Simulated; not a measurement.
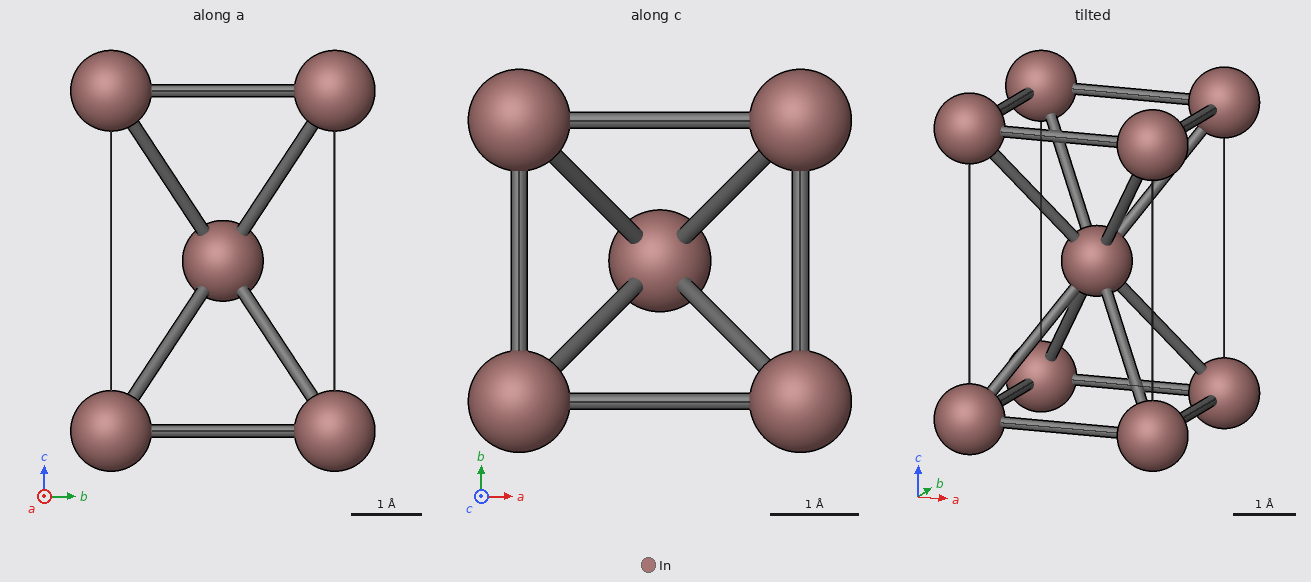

This ball-and-stick model is shown along the a axis, along the c axis and slightly off an axis. The box is the conventional unit cell; atoms on or close to its faces, edges and corners are drawn wherever they repeat.

The lattice constants are a = 3.21 Å, b = 3.21 Å, c = 4.88 Å, α = 90.00°, β = 90.00°, γ = 90.00°.

Question: Determine the atoms per cell.

Answer: 2 (indium), counting shared atoms by their share.

Question: Lattice type?

Answer: Body-centred tetragonal.

Question: Which of the 230 space groups is it?

Answer: I4/mmm (No. 139), with In on 2a.

Question: Does the bonding give isolated units, chains, sheets or a framework?

Answer: The bonds build a three-dimensional framework.

The cell started as a structure as deposited in the Crystallography Open Database. The cell was then strained or its atoms displaced on purpose. It went into a calculation with the program.

Cost: the run behind this took 5.3 s of wall time on one thread (processor not recorded). The program was a development build.
